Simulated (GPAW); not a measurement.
# Y (P6_3/mmc) in GPAW: notebook, part 2 of 2

GPAW 26.7.0. Earlier steps stand in the parts before.

**3. Band structure, PBE**

run.py

```python
from ase import Atoms
from ase.dft.bandgap import bandgap
from ase.io import write
from ase.units import Bohr, GPa
from gpaw import GPAW, PW
from gpaw.elf import elf_from_dft_calculation

atoms = Atoms(['Y', 'Y'],
              cell=[[3.6474, 0.0, 0.0],
                    [-1.8237, 3.1587410578, 0.0],
                    [0.0, 0.0, 5.7306]],
              scaled_positions=[[0.6666666667, 0.3333333333, 0.75],
                                [0.3333333333, 0.6666666667, 0.25]],
              pbc=True)

calc = GPAW(mode=PW(600),
            xc='PBE',
            kpts={'size': (8, 8, 5), 'gamma': True},
            occupations={'name': 'fermi-dirac', 'width': 0.05},
            nbands=23,
            convergence={'density': 1e-05, 'energy': 1e-05},
            maxiter=150,
            txt='gpaw.txt')
atoms.calc = calc
energy = atoms.get_potential_energy()
forces = atoms.get_forces()
stress = atoms.get_stress()
calc.write('gs.gpw')
write('result.traj', atoms)
print(f'Energy: {energy:.6f} eV')
print('Forces (eV/A):')
print(forces.round(4))
print('Stress (GPa):', (stress / GPa).round(3))
print('Fermi level:', round(calc.get_fermi_level(), 4), 'eV')
print(f'Gap: {bandgap(calc)[0]:.4f} eV, direct: {bandgap(calc, direct=True)[0]:.4f} eV')

# fields on the real-space grid
write('density.cube', atoms, data=calc.get_pseudo_density() * Bohr**3)
write('potential.cube', atoms, data=calc.get_electrostatic_potential())
write('elf.cube', atoms, data=elf_from_dft_calculation(calc).data)

path = atoms.cell.bandpath('GMKGALHA,LM,KH', npoints=80, eps=1e-4)
bs_calc = calc.fixed_density(kpts=path, symmetry='off', nbands=37,
                             convergence={'bands': 'CBM+6.0', 'eigenstates': 1e-6}, txt='bands.txt')
bs = bs_calc.band_structure()
bs.write('bs.json')
print(f'Gap on the path: {bandgap(bs_calc)[0]:.4f} eV')
```

Potentials or basis: GPAW PAW data sets (gpaw-data 1.2.1), pw.

Launch:

```console
OMP_NUM_THREADS=1 python run.py
```

Wall time 85 s (1 thread of Arm Neoverse V2, shared host); peak memory 0.35 GiB.

The run converged. Its results:

```yaml
Free_energy: -9.4123 eV
Pressure: -0.2 GPa
Band_gap_along_the_path: none (metal or under the smearing width)
```

Stress tensor (GPa, compression positive):
```
-0.03  0.00  0.00
 0.00 -0.03  0.00
 0.00  0.00 -0.46
```

Levels at the corners of the path, in eV from the Fermi level:
```
point  band 8  band 9  band 10  band 11  band 12  band 13
    Γ  -22.38   -4.64    -1.82     0.85     1.76     1.76
    M  -22.47   -1.64    -1.16    -0.79    -0.11     1.39
    K  -22.61   -0.67    -0.65    -0.65    -0.44     1.08
    Γ  -22.38   -4.64    -1.82     0.85     1.76     1.76
    A  -22.46   -3.22    -3.22     0.95     0.95     1.69
    L  -22.53   -1.62    -1.62     0.08     0.08     1.37
    H  -22.48   -0.37    -0.37    -0.35    -0.35     0.40
    A  -22.46   -3.22    -3.22     0.95     0.95     1.69
    L  -22.53   -1.62    -1.62     0.08     0.08     1.37
    M  -22.47   -1.64    -1.16    -0.79    -0.11     1.39
    K  -22.61   -0.67    -0.65    -0.65    -0.44     1.08
    H  -22.48   -0.37    -0.37    -0.35    -0.35     0.40
```

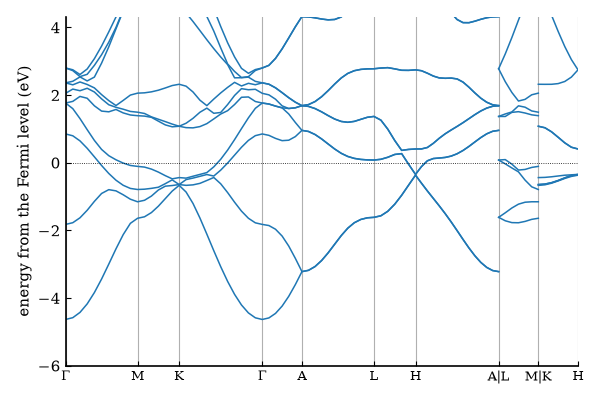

Bands along the path. Deeper bands lie below the picture.

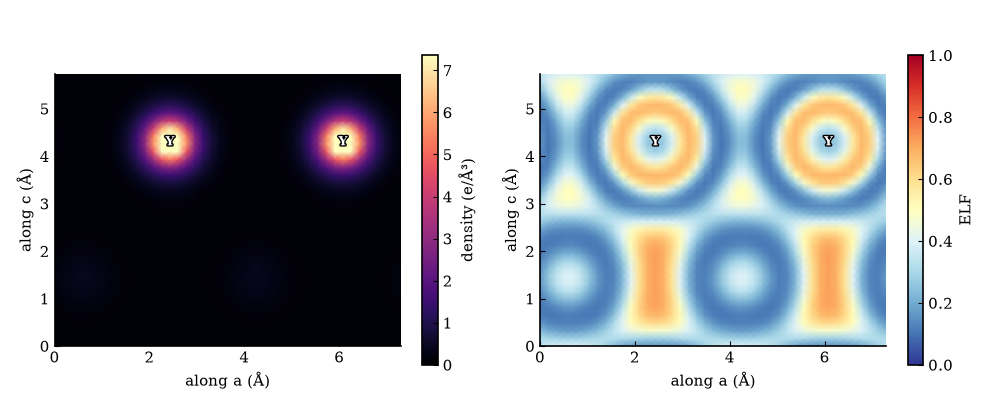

Density (left) and ELF (right) in the ac plane at y = 0.333 (fractional), which holds Y. Only atoms in the plane are labelled; the density scale stops at 7.36 e/Å³. Both are smooth PAW fields of the valence electrons: close to the nuclei they are not physical.

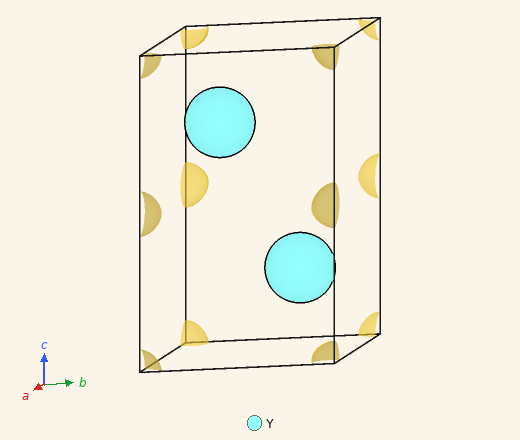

Surface of ELF = 0.73, just under the lower of the main maxima, in one cell; it is cut at the cell's faces.

The highest ELF values outside the cores: 0.79 between the atoms, 2.5 Å from Y.

**4. Band structure, PBEsol**

run.py: that of step 3 with these lines changed.

```diff
@@ -3,5 +3,6 @@
 from ase.io import write
-from ase.units import Bohr, GPa
-from gpaw import GPAW, PW
-from gpaw.elf import elf_from_dft_calculation
+from ase.units import GPa
+from gpaw import GPAW, PW, setup_paths
+
+setup_paths.insert(0, '.')
 
@@ -16,3 +17,3 @@
 calc = GPAW(mode=PW(600),
-            xc='PBE',
+            xc='PBEsol',
             kpts={'size': (8, 8, 5), 'gamma': True},
@@ -36,7 +37,2 @@
 
-# fields on the real-space grid
-write('density.cube', atoms, data=calc.get_pseudo_density() * Bohr**3)
-write('potential.cube', atoms, data=calc.get_electrostatic_potential())
-write('elf.cube', atoms, data=elf_from_dft_calculation(calc).data)
-
 path = atoms.cell.bandpath('GMKGALHA,LM,KH', npoints=80, eps=1e-4)
```

Potentials or basis: PAW data sets generated in the run's folder for this functional, pw.

Launch:

```console
gpaw-setup -f PBEsol Y
OMP_NUM_THREADS=1 python run.py
```

It took 87 s on 1 thread of Arm Neoverse V2, shared host; peak memory 0.35 GiB.

Results (log left out):

```
Free energy             : -10.1287 eV
Pressure                : -2.1 GPa
Band gap along the path : none (metal or under the smearing width)
```

Stress tensor (GPa, compression positive):
```
-1.92  0.00  0.00
 0.00 -1.92  0.00
 0.00  0.00 -2.40
```

Levels at the corners of the path, in eV from the Fermi level:
```tsv
point	band 8	band 9	band 10	band 11	band 12	band 13
Γ	-22.31	-4.65	-1.84	0.87	1.75	1.75
M	-22.40	-1.66	-1.16	-0.79	-0.10	1.38
K	-22.55	-0.67	-0.65	-0.65	-0.44	1.07
Γ	-22.31	-4.65	-1.84	0.87	1.75	1.75
A	-22.39	-3.23	-3.23	0.95	0.95	1.67
L	-22.46	-1.63	-1.63	0.08	0.08	1.37
H	-22.41	-0.37	-0.37	-0.36	-0.36	0.41
A	-22.39	-3.23	-3.23	0.95	0.95	1.67
L	-22.46	-1.63	-1.63	0.08	0.08	1.37
M	-22.40	-1.66	-1.16	-0.79	-0.10	1.38
K	-22.55	-0.67	-0.65	-0.65	-0.44	1.07
H	-22.41	-0.37	-0.37	-0.36	-0.36	0.41
```

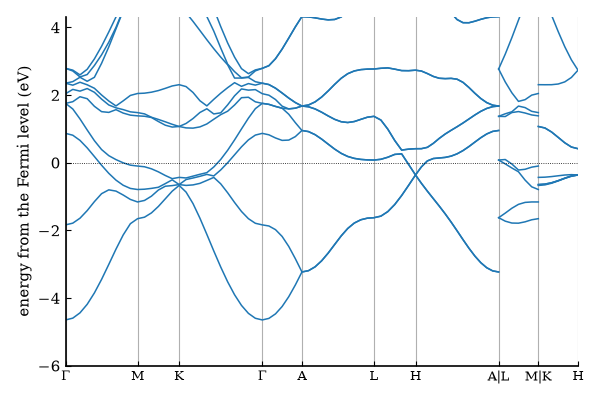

Bands along the path. Deeper bands lie below the picture.

**5. Band structure, RPBE**

run.py: that of step 4 with these lines changed.

```diff
@@ -1,19 +1,10 @@
-from ase import Atoms
 from ase.dft.bandgap import bandgap
-from ase.io import write
+from ase.io import read, write
 from ase.units import GPa
-from gpaw import GPAW, PW, setup_paths
+from gpaw import GPAW, PW
 
-setup_paths.insert(0, '.')
-
-atoms = Atoms(['Y', 'Y'],
-              cell=[[3.6474, 0.0, 0.0],
-                    [-1.8237, 3.1587410578, 0.0],
-                    [0.0, 0.0, 5.7306]],
-              scaled_positions=[[0.6666666667, 0.3333333333, 0.75],
-                                [0.3333333333, 0.6666666667, 0.25]],
-              pbc=True)
+atoms = read('Y.xyz')
 
 calc = GPAW(mode=PW(600),
-            xc='PBEsol',
+            xc='RPBE',
             kpts={'size': (8, 8, 5), 'gamma': True},
```

Y.xyz

```xyz
2
Lattice="3.6474000000 0.0000000000 0.0000000000 -1.8237000000 3.1587410578 0.0000000000 0.0000000000 0.0000000000 5.7306000000" Properties=species:S:1:pos:R:3 pbc="T T T"
Y      1.8237000002      1.0529136858      4.2979500000
Y     -0.0000000002      2.1058273720      1.4326500000
```

Potentials or basis: the program's PAW data sets (release 1.2.1) made for this functional, pw.

Launch:

```console
OMP_NUM_THREADS=1 python run.py
```

It took 80 s on 1 thread of Arm Neoverse V2, shared host; peak memory 0.35 GiB.

Results (log left out):

| Item | Value |
| --- | --- |
| Free energy | -8.7975 eV |
| Pressure | 1.3 GPa |
| Band gap along the path | none (metal or under the smearing width) |

Stress tensor (GPa, compression positive):
```
1.48 0.00 0.00
0.00 1.48 0.00
0.00 0.00 1.08
```

Levels at the corners of the path, in eV from the Fermi level:
```csv
point,band 6,band 7,band 8,band 9,band 10,band 11,band 12,band 13,band 14,band 15
Γ,-22.46,-22.46,-22.43,-4.63,-1.81,0.82,1.78,1.78,2.07,2.38
M,-22.66,-22.58,-22.52,-1.63,-1.15,-0.79,-0.13,1.39,1.51,2.07
K,-22.67,-22.67,-22.66,-0.67,-0.65,-0.65,-0.45,1.09,1.09,2.33
Γ,-22.46,-22.46,-22.43,-4.63,-1.81,0.82,1.78,1.78,2.07,2.38
A,-22.51,-22.51,-22.51,-3.22,-3.22,0.96,0.96,1.71,1.71,1.71
L,-22.59,-22.58,-22.58,-1.61,-1.61,0.08,0.08,1.36,1.36,2.79
H,-22.75,-22.53,-22.53,-0.38,-0.38,-0.33,-0.33,0.39,0.39,2.76
A,-22.51,-22.51,-22.51,-3.22,-3.22,0.96,0.96,1.71,1.71,1.71
L,-22.59,-22.58,-22.58,-1.61,-1.61,0.08,0.08,1.36,1.36,2.79
M,-22.66,-22.58,-22.52,-1.63,-1.15,-0.79,-0.13,1.39,1.51,2.07
K,-22.67,-22.67,-22.66,-0.67,-0.65,-0.65,-0.45,1.09,1.09,2.33
H,-22.75,-22.53,-22.53,-0.38,-0.38,-0.33,-0.33,0.39,0.39,2.76
```

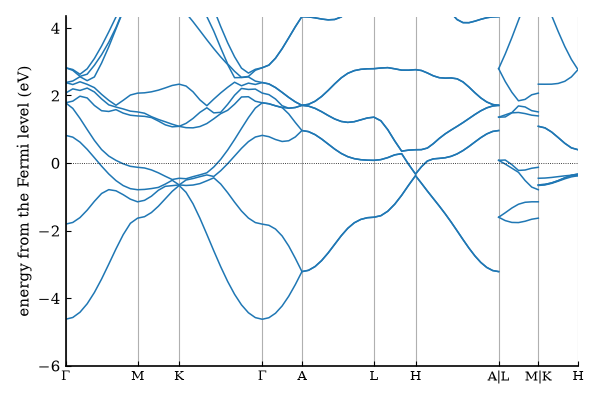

Bands along the path. Deeper bands lie below the picture.

**6. Summary**

| level | potentials or basis | pressure (GPa) |
| --- | --- | --- |
| LDA | the program's PAW data sets (release 1.2.1) made for this functional, pw | -3.8 |
| PBE | GPAW PAW data sets (gpaw-data 1.2.1), pw | -0.2 |
| PBEsol | PAW data sets generated in the run's folder for this functional, pw | -2.1 |
| RPBE | the program's PAW data sets (release 1.2.1) made for this functional, pw | 1.3 |

Alike in all rows: task band structure; no spin polarisation; cell as given; k mesh 8 × 8 × 5; cutoff (eV) 600; smearing fermi-dirac 0.05 eV.

Total energies depend on the potentials used, so only differences within one code and one set of settings carry meaning.
